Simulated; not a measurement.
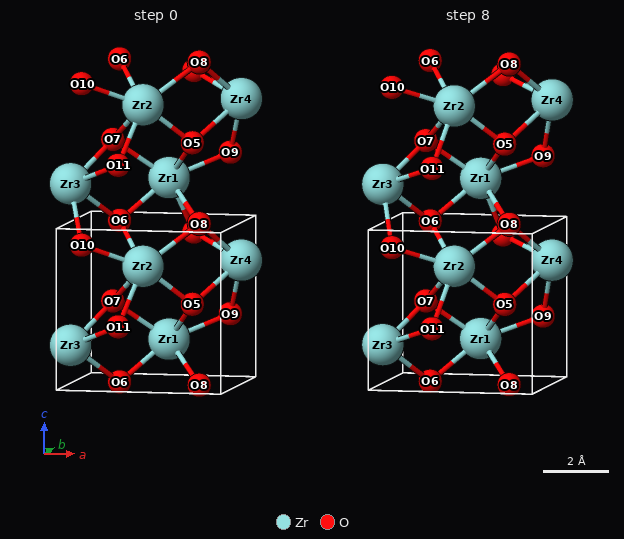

The structure of crystalline ZrO$_{2}$ (set up in Pca2_1) before (left) and after (right) a relaxation, at one scale.

A ball-and-stick model of the cell of the calculation, repeated 1 × 1 × 2 with one cell outlined, seen slightly off an axis.

The run lets cell and atoms move.

All numbers below come from an electronic-structure code, Kohn-Sham DFT of a periodic cell, PBE, built-in PAW.

Input
```yaml
crystal:
  lattice:
    - [5.26, 0.0, 0.0]
    - [0.0, 5.068, 0.0]
    - [0.0, 0.0, 5.077]
  atoms:
    - { symbol: Zr, position: [0.53, 0.733, 0.25] }
    - { symbol: Zr, position: [0.47, 0.267, 0.75] }
    - { symbol: Zr, position: [0.03, 0.267, 0.25] }
    - { symbol: Zr, position: [0.97, 0.733, 0.75] }
    - { symbol: O, position: [0.729, 0.463, 0.5] }
    - { symbol: O, position: [0.271, 0.537, 0.0] }
    - { symbol: O, position: [0.229, 0.537, 0.5] }
    - { symbol: O, position: [0.771, 0.463, 0.0] }
    - { symbol: O, position: [0.861, 0.932, 0.394] }
    - { symbol: O, position: [0.139, 0.068, 0.894] }
    - { symbol: O, position: [0.361, 0.068, 0.394] }
    - { symbol: O, position: [0.639, 0.932, 0.894] }
hamiltonian:
  xc: pbe
  pseudopotentials: { kind: paw }
kpoints:
  mp_grid: { grid: [4, 4, 4] }
scf:
  occupations: { method: fermi_dirac, width: 0.05 }
output:
  forces: true
  stress: true
  eigenvalues: true
relax:
  f_tol: 0.01
  max_steps: 40
  cell: { stress_tol: 0.05, p_target: 10.0 }
```

Run as
```bash
dft run input.yaml --threads 4 --pin off --max-ram 11264MiB --backend cpu --events-out ev --progress --plain --runs-dir out
```

What changed between the two?

Over 6 accepted moves (8 points after the start) the energy rises by 9.1 meV per atom. With the target pressure of 10 GPa, the enthalpy E + pV changes by −4.9 meV per atom. The largest force component goes from 0.19 to 0.0012 eV/Å. Pressure: 6.18 GPa at the start and 9.99 GPa at the end. At 2 points the geometry stayed and the basis and grid were re-selected for the new cell (energy shift of 0.8 meV per atom at most each time). The largest moves relative to the cell, 0.088 Å, are those of O atoms. Largest moves by element: O 0.088 Å, Zr 0.032 Å. The volume changes by −2.0 %, with a 5.260 → 5.238 Å (−0.4 %), b 5.068 → 5.026 Å (−0.8 %), c 5.077 → 5.039 Å (−0.8 %). Among the contacts that change: O–Zr 2.259 → 2.205 Å, Zr–Zr 3.482 → 3.448 Å, Zr–Zr 3.435 → 3.403 Å, O–Zr 2.051 → 2.027 Å. Bond angles that change, for instance: Zr–O–Zr 110.0° → 107.8°. The space group stays Pca2_1 (No. 29).

The PBE cell relaxation behind this (12 atoms in its input) took 59 s (wall time) on 4 threads of Arm Neoverse V1, with a peak memory of 0.56 GiB. The host was shared with other jobs. The program was a development build.
